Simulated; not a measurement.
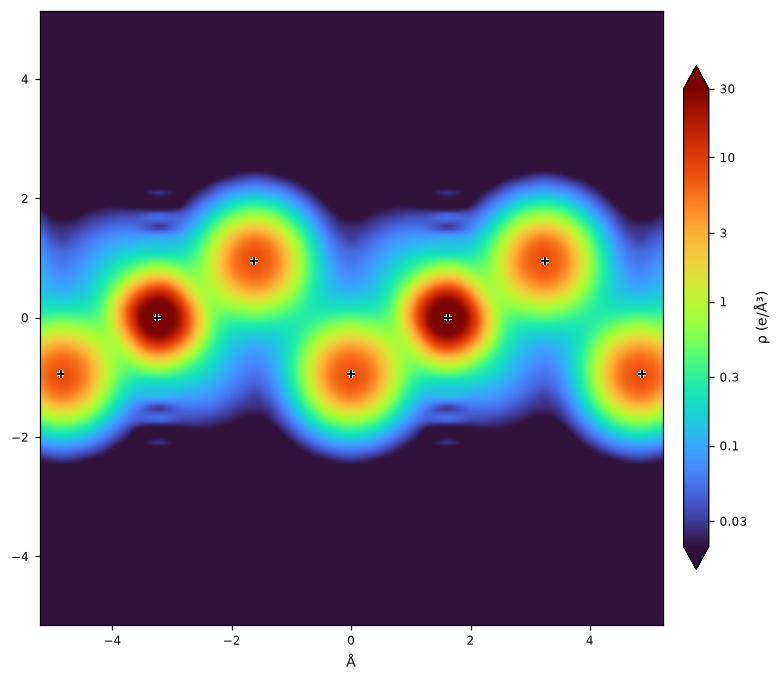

The valence charge density (pseudo) on a plane through atoms (crosses mark nuclei in the plane).

The calculation used DFT PBE+D3(BJ), scalar-relativistic, plane waves, PAW.

Candidates:
A. NiO2 (slab), a = 2.81 Å, b = 2.81 Å, c = 29.77 Å, α = 90.00°, β = 90.00°, γ = 120.00°. Computed without spin polarisation.
B. InSe (slab), a = 4.04 Å, b = 4.04 Å, c = 30.66 Å, α = 90.00°, β = 90.00°, γ = 120.00°. 

**Which system is this?**

Candidate A: NiO2 on the (110) plane of the calculation cell, a cut from vacuum to vacuum, which holds O and Ni. Ni–O (1.88 Å): the density is about 0.81 e/Å³ at the midpoint.

Cost: of two timed runs behind this, the shorter took 19 s of wall time and the longer 75 s, on 2 threads of Arm Neoverse V2 or Intel Xeon 6975P-C (Granite Rapids). Shared hosts; development build.
